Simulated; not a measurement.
**Ta2C: density, localisation and related maps**

```
CELL_PARAMETERS angstrom
5.52461 0.00000 0.00000
0.00000 5.52461 0.00000
0.00000 0.00000 5.08044
ATOMIC_POSITIONS crystal
Ta 0.32619 0.17381 0.50000
Ta 0.82619 0.67381 0.00000
Ta 0.32619 0.82619 0.00000
Ta 0.82619 0.32619 0.50000
Ta 0.17381 0.32619 0.00000
Ta 0.67381 0.82619 0.50000
Ta 0.67381 0.17381 0.00000
Ta 0.17381 0.67381 0.50000
C 0.00000 0.00000 0.25000
C 0.50000 0.50000 0.75000
C 0.00000 0.00000 0.75000
C 0.50000 0.50000 0.25000
```

Space group I4/mcm.

All numbers below come from DFT r2SCAN, scalar-relativistic, plane waves, PAW.

In a PAW calculation such maps are meaningful between the atoms, not at the nuclei.

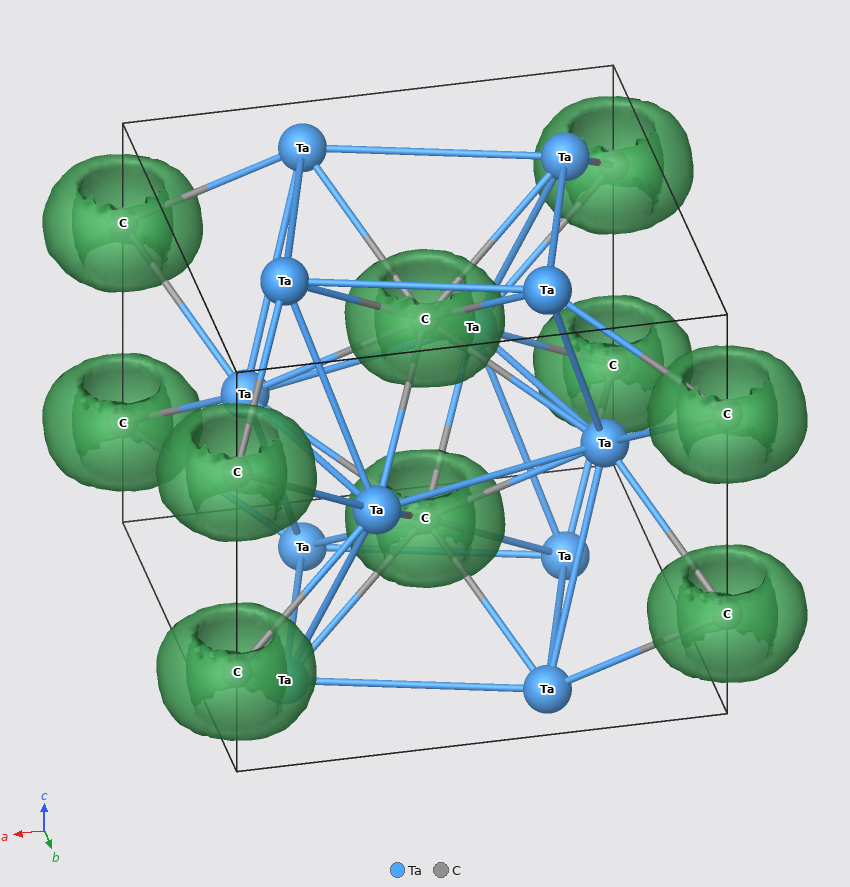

Figure 1. Isosurface of the electron localisation function at 0.75 (green), seen at an oblique angle. Core shells and regions of very low density are left out. Sticks mark near contacts.

> Where are the electrons localised?

The surface consists of four regions wrapped around C (the valence shell of each), counted in one cell of 12 atoms. Any copies at cell faces, edges or corners count once. Along the contacts the grid gives the following. Ta–C (2.40 Å): the ELF peaks at about 0.80 in the valence shell of C, 0.7 Å from its nucleus, and is about 0.20 at the midpoint. Ta–Ta (2.72 Å): the ELF is about 0.30 at the midpoint; no localised pair shows between them.

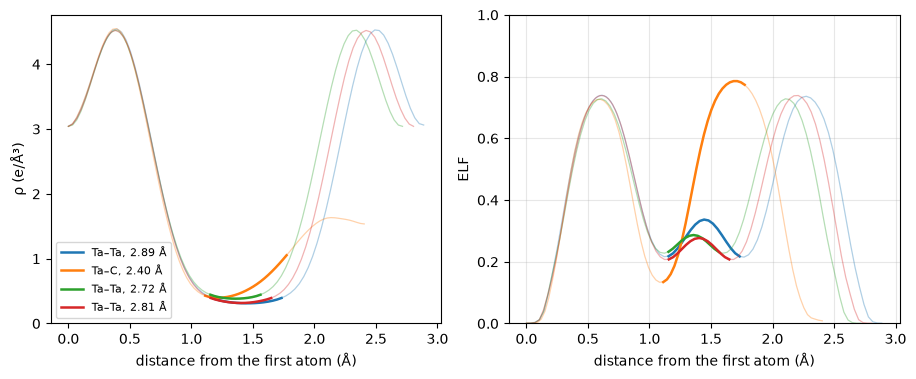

Figure 2. Valence electron density and electron localisation function along straight lines between neighbouring atoms. Thin, pale parts lie inside the atomic spheres.

> Compare the contacts.

Ta–Ta (2.89 Å): ρ at the midpoint is about 0.31 e/Å³; the ELF is about 0.35 at the midpoint.
Ta–C (2.40 Å): ρ at the midpoint is about 0.4 e/Å³; the ELF peaks at about 0.80 in the valence shell of C, 0.7 Å from its nucleus, and is about 0.20 at the midpoint.
Ta–Ta (2.72 Å): ρ at the midpoint is about 0.38 e/Å³; the ELF is about 0.30 at the midpoint: no localised pair shows between them.
Ta–Ta (2.81 Å): ρ at the midpoint is about 0.32 e/Å³; the ELF is about 0.30 at the midpoint (no shared electron pair shows on this line).

> Does the calculation make it a metal, or give it a gap?

It has no gap at the Fermi level in this calculation.

Cost: the r2SCAN cell relaxation behind this (6 atoms in its input) took 73 s of wall time on 2 threads of Arm Neoverse V2, with a peak memory of 0.75 GiB. The command was `dft run input.yaml --threads 2 --pin off --max-ram 5120MiB --backend cpu --events-out ev --progress --plain --runs-dir out`. The host was shared with other jobs. The program was a development build.
